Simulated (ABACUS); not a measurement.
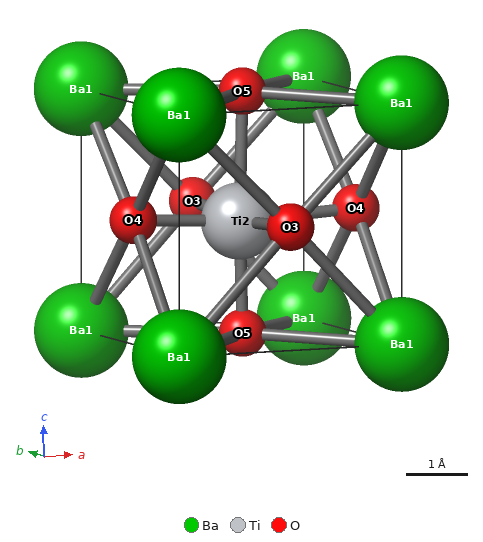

Fig. 1: The structure as given in the input (ball-and-stick view of the cell of the calculation, seen slightly off an axis; atoms are numbered from 1 in the order of the input). An atom can appear more than once, as a periodic image.

**Single-point calculation of BaTiO3 (part 1 of 2)**

The run: single-point calculation of BaTiO3 (5 atoms in the cell). Method and program: Kohn-Sham DFT of a periodic cell, PBEsol, PseudoDojo NC SR 0.4.1 PBEsol standard, no spin polarisation (ABACUS 3.10.1).

The structure derives from an entry of the Crystallography Open Database.

**The input**
```
INPUT_PARAMETERS
suffix              BaTiO3
calculation         scf
basis_type          pw
pseudo_dir          ./
symmetry            1
dft_functional      pbesol
ecutwfc             84
pseudo_rcut         7
nspin               1
nbands              24
ks_solver           dav
smearing_method     fd
smearing_sigma      0.00367493
scf_thr             1e-08
scf_nmax            100
mixing_type         broyden
mixing_beta         0.7
cal_force           1
cal_stress          1
out_chg             1
out_pot             2
out_elf             1
```

**File STRU**
```
ATOMIC_SPECIES
Ba 137.3270 Ba.upf
Ti 47.8670 Ti.upf
O 15.9990 O.upf

LATTICE_CONSTANT
1.8897261246

LATTICE_VECTORS
2.8273666084 1.6323808724 2.3183934932
-2.8273666084 1.6323808724 2.3183934932
0.0000000000 -3.2647617449 2.3183934932

ATOMIC_POSITIONS
Direct

Ba
0.0
1
0.0000000000 0.0000000000 0.0000000000 1 1 1

Ti
0.0
1
0.4845000000 0.4845000000 0.4845000000 1 1 1

O
0.0
3
0.5086000000 0.0175000000 0.5086000000 1 1 1
0.0175000000 0.5086000000 0.5086000000 1 1 1
0.5086000000 0.5086000000 0.0175000000 1 1 1
```

**File KPT**
```
K_POINTS
0
Gamma
7 7 7 0 0 0
```

Run as:
```bash
OMP_NUM_THREADS=1 mpirun -np 4 abacus > log
```

**Output**
```
ABACUS v3.10.1

               Atomic-orbital Based Ab-initio Computation at UStc

 ------------------------------------------------------------------------------------

 READING GENERAL INFORMATION
                           global_out_dir = OUT.BaTiO3/
                           global_in_card = INPUT
                               pseudo_dir = ./
                              orbital_dir =
                                    DSIZE = 4
                                    GSIZE = 1

 READING UNITCELL INFORMATION
                                    ntype = 3
                  lattice constant (Bohr) = 1.88973
              lattice constant (Angstrom) = 1

 READING ATOM TYPE 1
                               atom label = Ba
                      L=0, number of zeta = 1
                      L=1, number of zeta = 1
                      L=2, number of zeta = 1
             number of atom for this type = 1

 READING ATOM TYPE 2
                               atom label = Ti
                      L=0, number of zeta = 1
                      L=1, number of zeta = 1
                      L=2, number of zeta = 1
             number of atom for this type = 1

 READING ATOM TYPE 3
                               atom label = O
                      L=0, number of zeta = 1
                      L=1, number of zeta = 1
                      L=2, number of zeta = 1
             number of atom for this type = 3

                        TOTAL ATOM NUMBER = 5
DIRECT COORDINATES
    atom                   x                   y                   z     mag                  vx                  vy                  vz
taud_Ba1            0.0000000000        0.0000000000        0.0000000000  0.0000        0.0000000000        0.0000000000        0.0000000000
taud_Ti1            0.4845000000        0.4845000000        0.4845000000  0.0000        0.0000000000        0.0000000000        0.0000000000
taud_O1            0.5086000000        0.0175000000        0.5086000000  0.0000        0.0000000000        0.0000000000        0.0000000000
taud_O2            0.0175000000        0.5086000000        0.5086000000  0.0000        0.0000000000        0.0000000000        0.0000000000
taud_O3            0.5086000000        0.5086000000        0.0175000000  0.0000        0.0000000000        0.0000000000        0.0000000000

                          Volume (Bohr^3) = 433.25
                             Volume (A^3) = 64.201

 Lattice vectors: (Cartesian coordinate: in unit of a_0)
             +2.82737            +1.63238            +2.31839
             -2.82737            +1.63238            +2.31839
                   +0            -3.26476            +2.31839
 Reciprocal vectors: (Cartesian coordinate: in unit of 2 pi/a_0)
            +0.176843             +0.1021           +0.143778
            -0.176843             +0.1021           +0.143778
                   +0           -0.204201           +0.143778
 The esolver type has been set to : ksdft_pw

                PAO radial cut off (Bohr) = 7

 Read in pseudopotential file is Ba.upf
                     pseudopotential type = NC
          exchange-correlation functional = PBESOL
                 nonlocal core correction = 1
                        valence electrons = 10
                                     lmax = 2
                           number of zeta = 3
                     number of projectors = 6
                           L of projector = 0
                           L of projector = 0
                           L of projector = 1
                           L of projector = 1
                           L of projector = 2
                           L of projector = 2
                PAO radial cut off (Bohr) = 7

 Read in pseudopotential file is Ti.upf
                     pseudopotential type = NC
          exchange-correlation functional = PBESOL
                 nonlocal core correction = 1
                        valence electrons = 12
                                     lmax = 2
                           number of zeta = 4
                     number of projectors = 6
                           L of projector = 0
                           L of projector = 0
                           L of projector = 1
                           L of projector = 1
                           L of projector = 2
                           L of projector = 2
                PAO radial cut off (Bohr) = 7

 Read in pseudopotential file is O.upf
                     pseudopotential type = NC
          exchange-correlation functional = PBESOL
                 nonlocal core correction = 1
                        valence electrons = 6
                                     lmax = 2
                           number of zeta = 2
                     number of projectors = 5
                           L of projector = 0
                           L of projector = 0
                           L of projector = 1
                           L of projector = 1
                           L of projector = 2
     initial pseudo atomic orbital number = 27

 SETUP THE ELECTRONS NUMBER
            electron number of element Ba = 10
      total electron number of element Ba = 10
            electron number of element Ti = 12
      total electron number of element Ti = 12
             electron number of element O = 6
       total electron number of element O = 18
            AUTOSET number of electrons:  = 40
                           occupied bands = 20
                                   NBANDS = 24
                                   NLOCAL = 45

%%%%%%%%%%%%%%%%%%%%%%%%%%%%%%%%%%%%%%%%%%%%%%%%%%%%%%%%%%%%%%%%%%%%%%%%%%%%%%%%%%%%%%%%%%%%%%%%%%%%%%%%%%
 Warning: the number of valence electrons in pseudopotential > 2 for Ba: [Xe] 6s2
 Warning: the number of valence electrons in pseudopotential > 4 for Ti: [Ar] 3d2 4s2
 Pseudopotentials with additional electrons can yield (more) accurate outcomes, but may be less efficient.
 If you're confident that your chosen pseudopotential is appropriate, you can safely ignore this warning.
%%%%%%%%%%%%%%%%%%%%%%%%%%%%%%%%%%%%%%%%%%%%%%%%%%%%%%%%%%%%%%%%%%%%%%%%%%%%%%%%%%%%%%%%%%%%%%%%%%%%%%%%%%

 SETUP THE PLANE WAVE BASIS
 energy cutoff for charge/potential (unit:Ry) = 336
            fft grid for charge/potential = [ 45, 45, 45 ]
                        fft grid division = [ 1, 1, 1 ]
        big fft grid for charge/potential = [ 45, 45, 45 ]
                                     nbxx = 24300
                                     nrxx = 24300

 SETUP PLANE WAVES FOR CHARGE/POTENTIAL
                    number of plane waves = 45067
                         number of sticks = 1533

 PARALLEL PW FOR CHARGE/POTENTIAL
     PROC   COLUMNS(POT)             PW
        1            383          11266
        2            383          11266
        3            384          11267
        4            383          11268
 --------------- sum -------------------
        4           1533          45067
                            number of |g| = 2904
                                  max |g| = 30.3928
                                  min |g| = 0.06237

----------- Double Check Mixing Parameters Begin ------------
mixing_type: broyden
mixing_beta: 0.7
mixing_gg0: 1
mixing_gg0_min: 0.1
mixing_ndim: 8
----------- Double Check Mixing Parameters End ------------

 LATTICE VECTORS: (CARTESIAN COORDINATE: IN UNIT OF A0)
             +2.82737            +1.63238            +2.31839
             -2.82737            +1.63238            +2.31839
                   +0            -3.26476            +2.31839
                       right hand lattice = 1
                                   NORM_A = 4.0042
                                   NORM_B = 4.0042
                                   NORM_C = 4.0042
                           ALPHA (DEGREE) = 89.837
                           BETA  (DEGREE) = 89.837
                           GAMMA (DEGREE) = 89.837

 The lattice vectors have been changed (STRU_SIMPLE.cif)

(for optimal symmetric configuration:)
                             BRAVAIS TYPE = 7
                     BRAVAIS LATTICE NAME = 07. Rhombohedral (Trigonal) cell
                                    ibrav = 7
                                    IBRAV = 7
                                  BRAVAIS = TRIGONAL (RHOMBOEDRIC) CELL
                       LATTICE CONSTANT A = 4.0042
                               COS(ALPHA) = 0.00284488
Original cell was already a primitive cell.
                        ROTATION MATRICES = 12
              PURE POINT GROUP OPERATIONS = 6
                   SPACE GROUP OPERATIONS = 6
                                       C2 = 0
                                       C3 = 2
                                       C4 = 0
                                       C6 = 0
                                       S1 = 3
                                       S3 = 0
                                       S4 = 0
                                       S6 = 0
                              POINT GROUP = C_3v
                                       C2 = 0
                                       C3 = 2
                                       C4 = 0
                                       C6 = 0
                                       S1 = 3
                                       S3 = 0
                                       S4 = 0
                                       S6 = 0
               POINT GROUP IN SPACE GROUP = C_3v

 SETUP K-POINTS
                                    nspin = 1
                   Input type of k points = Monkhorst-Pack(Gamma)
                                   nkstot = 343
                       right hand lattice = 1
(for reciprocal lattice: )
                             BRAVAIS TYPE = 7
                     BRAVAIS LATTICE NAME = 07. Rhombohedral (Trigonal) cell
                                    ibrav = 7
                       right hand lattice = 1
(for k-lattice: )
                             BRAVAIS TYPE = 7
                     BRAVAIS LATTICE NAME = 07. Rhombohedral (Trigonal) cell
                                    ibrav = 7
                       right hand lattice = 1
                        ROTATION MATRICES = 12
                               nkstot_ibz = 44
K-POINTS REDUCTION ACCORDING TO SYMMETRY
     IBZ    DIRECT_X    DIRECT_Y    DIRECT_Z  WEIGHT  ibz2bz
       1  0.00000000  0.00000000  0.00000000  0.0029       0
       2  0.14285714  0.00000000  0.00000000  0.0175       1
       3  0.28571429  0.00000000  0.00000000  0.0175       2
       4  0.42857143  0.00000000  0.00000000  0.0175       3
       5  0.14285714  0.14285714  0.00000000  0.0175       8
       6  0.28571429  0.14285714  0.00000000  0.0350       9
       7  0.42857143  0.14285714  0.00000000  0.0350      10
       8 -0.14285714  0.42857143  0.00000000  0.0350      11
       9 -0.14285714  0.28571429  0.00000000  0.0350      12
      10 -0.14285714  0.14285714  0.00000000  0.0175      13
      11  0.28571429  0.28571429  0.00000000  0.0175      16
      12  0.42857143  0.28571429  0.00000000  0.0350      17
      13 -0.28571429  0.42857143  0.00000000  0.0350      18
      14 -0.28571429  0.28571429  0.00000000  0.0175      19
      15  0.42857143  0.42857143  0.00000000  0.0175      24
      16 -0.42857143  0.42857143  0.00000000  0.0175      25
      17  0.14285714  0.14285714  0.14285714  0.0058      57
      18  0.28571429  0.14285714  0.14285714  0.0175      58
      19  0.14285714  0.14285714  0.42857143  0.0175      59
      20 -0.14285714 -0.14285714  0.42857143  0.0175      60
      21 -0.14285714 -0.14285714  0.28571429  0.0175      61
      22 -0.14285714  0.14285714  0.14285714  0.0175      62
      23  0.28571429  0.14285714  0.28571429  0.0175      65
      24  0.42857143  0.28571429  0.14285714  0.0350      66
      25 -0.14285714 -0.28571429  0.42857143  0.0350      67
      26  0.28571429  0.14285714 -0.28571429  0.0350      68
      27  0.28571429  0.14285714 -0.14285714  0.0350      69
      28  0.42857143  0.42857143  0.14285714  0.0175      73
      29 -0.42857143  0.42857143  0.14285714  0.0350      74
      30 -0.28571429  0.42857143  0.14285714  0.0350      75
[... 14 further k points ...]

                               nkstot now = 44
[... K-POINTS DIRECT COORDINATES: 44 rows ...]

           k-point number in this process = 44
       minimum distributed K point number = 44
[... stars of the k points ...]

[... K-POINTS CARTESIAN COORDINATES: 44 rows ...]

[... K-POINTS DIRECT COORDINATES: 44 rows ...]

 SETUP PLANE WAVES FOR WAVE FUNCTIONS
     energy cutoff for wavefunc (unit:Ry) = 84
              fft grid for wave functions = [ 45, 45, 45 ]
                    number of plane waves = 6877
                         number of sticks = 437

 PARALLEL PW FOR WAVE FUNCTIONS
     PROC   COLUMNS(POT)             PW
        1            110           1721
        2            109           1718
        3            109           1718
        4            109           1720
 --------------- sum -------------------
        4            437           6877

 SETUP NONLOCAL PSEUDOPOTENTIALS IN PLANE WAVE BASIS
 Ba non-local projectors:
 projector 1 L=0
 projector 2 L=0
 projector 3 L=1
 projector 4 L=1
 projector 5 L=2
 projector 6 L=2
 Ti non-local projectors:
 projector 1 L=0
 projector 2 L=0
 projector 3 L=1
 projector 4 L=1
 projector 5 L=2
 projector 6 L=2
 O non-local projectors:
 projector 1 L=0
 projector 2 L=0
 projector 3 L=1
 projector 4 L=1
 projector 5 L=2
      TOTAL NUMBER OF NONLOCAL PROJECTORS = 75

 Init Non-Local PseudoPotential table :
 Init Non-Local-Pseudopotential done.

                                     npwx = 1432

 Make real space PAO into reciprocal space.
       max mesh points in Pseudopotential = 701
     dq(describe PAO in reciprocal space) = 0.01
                                    max q = 1104

 number of pseudo atomic orbitals for Ba is 3
WARNING: norm of atomic wavefunction # 2 of atomic type Ba is 0.999994, renormalized
WARNING: norm of atomic wavefunction # 3 of atomic type Ba is 0.950193, renormalized

 number of pseudo atomic orbitals for Ti is 4
WARNING: norm of atomic wavefunction # 3 of atomic type Ti is 0.999523, renormalized
WARNING: norm of atomic wavefunction # 4 of atomic type Ti is 0.990928, renormalized

 number of pseudo atomic orbitals for O is 2
WARNING: norm of atomic wavefunction # 2 of atomic type O is 0.999978, renormalized

 -------------------------------------------
 SELF-CONSISTENT
 -------------------------------------------
                                 init_chg = atomic

 PW ALGORITHM --------------- ION=   1  ELEC=   1--------------------------------

 Density error is 1.80492660041
                          Error Threshold = 0.01
----------------------------------------------------------
     Energy           Rydberg                 eV
----------------------------------------------------------
 E_KohnSham     -273.5133971750      -3721.3406809173
 E_Harris       -272.4130647648      -3706.3698904446
 E_Fermi        0.7512621546         10.2214459949
----------------------------------------------------------

 PW ALGORITHM --------------- ION=   1  ELEC=   2--------------------------------

 Density error is 15.9039476654
                          Error Threshold = 0.00451231650103
----------------------------------------------------------
     Energy           Rydberg                 eV
----------------------------------------------------------
 E_KohnSham     -271.6988674917      -3696.6527380334
 E_Harris       -259.5823797411      -3531.7994648790
 E_Fermi        0.8793231570         11.9638053188
----------------------------------------------------------

 PW ALGORITHM --------------- ION=   1  ELEC=   3--------------------------------

 Density error is 0.470951620837
                          Error Threshold = 0.00451231650103
```
